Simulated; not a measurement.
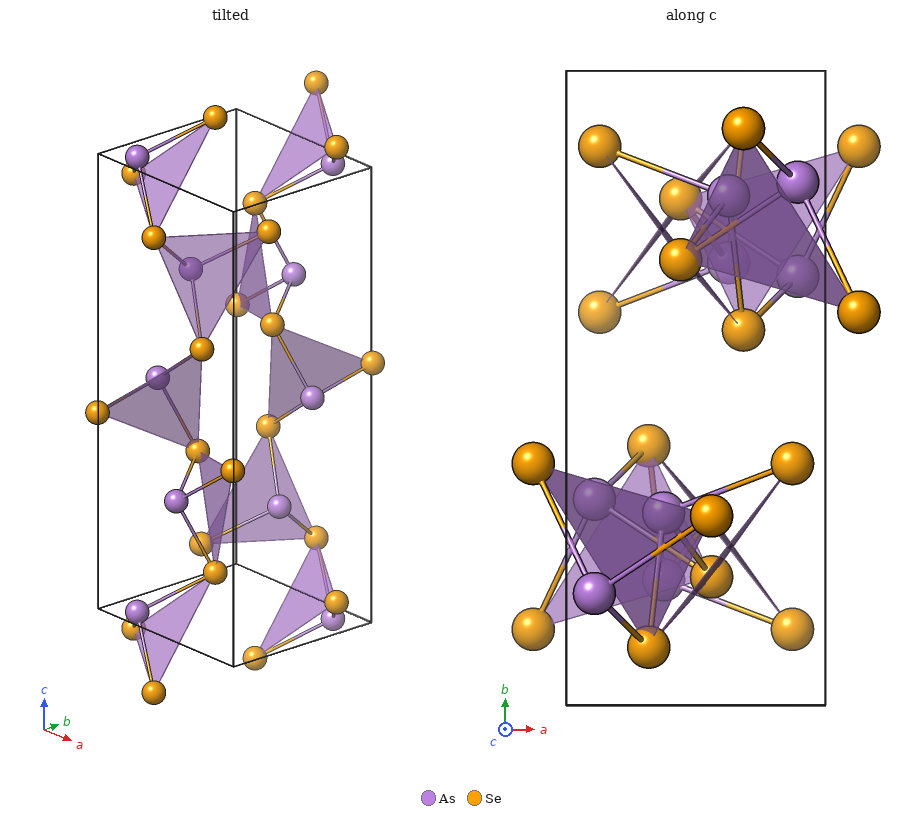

View slightly off an axis and along the c axis, drawn as a polyhedral model. The conventional unit cell is outlined; an atom on or near a face, edge or corner is repeated at each equivalent position. Some atoms of the next cells are drawn as well.

As$_{2}$Se$_{3}$, space group P2_1/c (No. 14), a = 4.325 Å, b = 9.996 Å, c = 12.798 Å, α = 90.00°, β = 109.20°, γ = 90.00°. The initial geometry was a structure listed in the Materials Project. Earlier steps of the study may have refined or changed the cell and positions. It was run through an electronic-structure code as a DFT input.

This one geometry was computed with an electronic-structure code (DFT, plane waves, PAW) at five levels of theory: PBE with spin-orbit coupling, PBE, r2SCAN, HSE06 and PBE0.

> Which level gives the highest pressure at this volume, and what does that say about its equilibrium volume?

Highest: PBE with spin-orbit coupling (2.4 GPa) and PBE (2.4 GPa), which points to the largest equilibrium volume. Lowest, with the smallest volume: HSE06 (0.2 GPa) and PBE0 (0.1 GPa). Levels within 0.5 GPa of each other can't be told apart.

> How does the band gap change with the level of theory?

PBE with spin-orbit coupling: a gap of 1.24 eV, indirect; PBE: a gap of 1.27 eV, indirect; r2SCAN: a gap of 1.51 eV, indirect; HSE06: a gap of 1.99 eV, indirect; PBE0: a gap of 2.64 eV, indirect.

> Collect the results in a table.

| level | cutoff (eV) | k-mesh of the run's cell | gap (eV) | pressure (GPa) |
| --- | --- | --- | --- | --- |
| PBE with spin-orbit coupling | 420 | 6×4×2 | 1.24 | 2.4 |
| PBE | 420 | 6×4×2 | 1.27 | 2.4 |
| r2SCAN | 500 | 6×4×2 | 1.51 | 0.8 |
| HSE06 | 420 | 4×2×2 | 1.99 | 0.2 |
| PBE0 | 420 | 4×2×2 | 2.64 | 0.1 |

Gaps are taken on the k-mesh, the band path or extra points of each run.

Time and hardware: 5 timed runs behind this (inputs of 20 atoms) needed 8.3 s to 5.2 min of wall time each (median 20 s), on one NVIDIA H100 GPU, with 2 threads of AMD EPYC 7R13 (Zen 3). For example: r2SCAN single point, 8.3 s; PBE band structure, 11 s; HSE06 single point, 4.8 min; PBE0 single point, 5.2 min. The times give a sense of scale, and aren't a controlled comparison. The hosts were shared, and the program was a development build.
